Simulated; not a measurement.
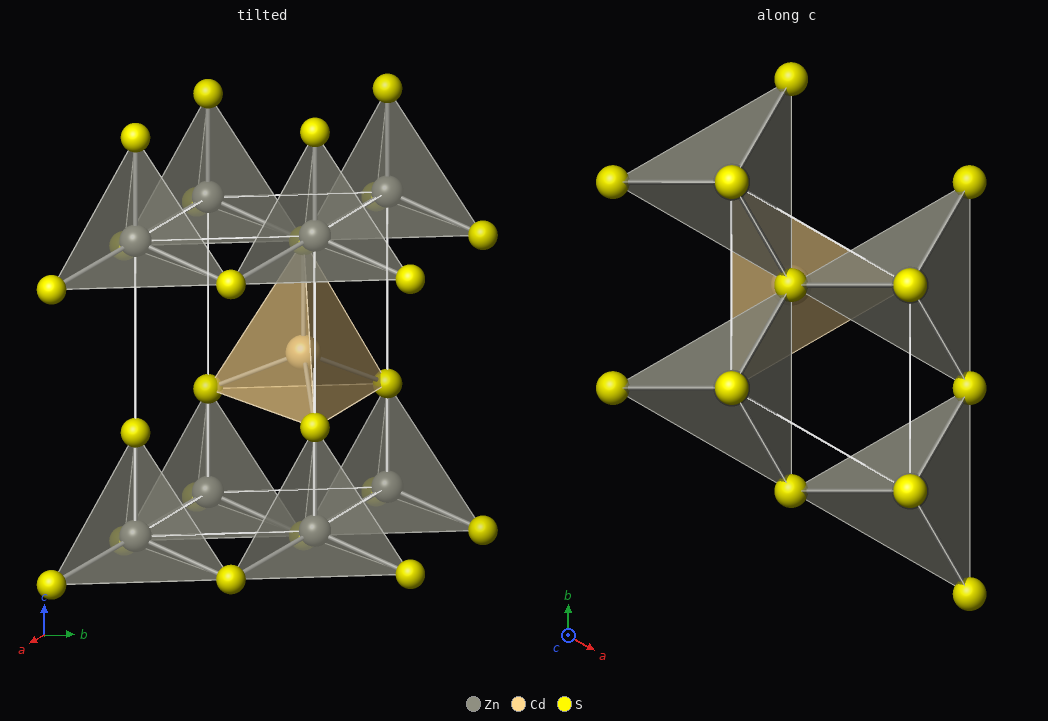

Polyhedral representation of a periodic structure, projected slightly off an axis and along the c axis. The lines enclose the conventional unit cell; boundary atoms appear with their images. A few atoms beyond the faces are included.

ZnCdS₂, space group P3m1 (No. 156), a = 3.879 Å, b = 3.879 Å, c = 6.577 Å, α = 90.00°, β = 90.00°, γ = 120.00°. Its origin is a structure listed in the Materials Project. The cell was then strained or its atoms displaced on purpose. The program was used for an electronic-structure calculation on it.

This one geometry was computed with an electronic-structure code (DFT, plane waves, PAW) at three levels of theory: HSE06, PBE and r2SCAN. It was relaxed with r2SCAN and then strained.

**Which level gives the highest pressure at this volume, and what does that say about its equilibrium volume?**

Highest: PBE (4.8 GPa), which points to the largest equilibrium volume. Lowest, with the smallest volume: r2SCAN (3.0 GPa). Levels within 0.5 GPa of each other can't be told apart.

**How does the band gap change with the level of theory?**

PBE: a gap of 1.44 eV, direct; r2SCAN: a gap of 1.93 eV, direct; HSE06: a gap of 2.54 eV, direct.

**Collect the results in a table.**

| level | cutoff (eV) | k-mesh of the run's cell | gap (eV) | pressure (GPa) |
| --- | --- | --- | --- | --- |
| HSE06 | 420 | 6×6×4 | 2.54 | 3.9 |
| PBE | 420 | 12×12×4 | 1.44 | 4.8 |
| r2SCAN | 500 | 12×12×4 | 1.93 | 3.0 |

Gaps are taken on the k-mesh, the band path or extra points of each run.

Wall times with 4 atoms in the input: PBE single point, 5.5 s; r2SCAN single point, 11 s; HSE06 single point, 87 s. They ran on 4 threads of Arm Neoverse V1. Launch command: `dft run input.yaml --threads 4 --pin off --max-ram 4608MiB --backend cpu --events-out ev --progress --plain --runs-dir out`. Each time covers all that its run computed. The hosts were shared, and the program was a development build.
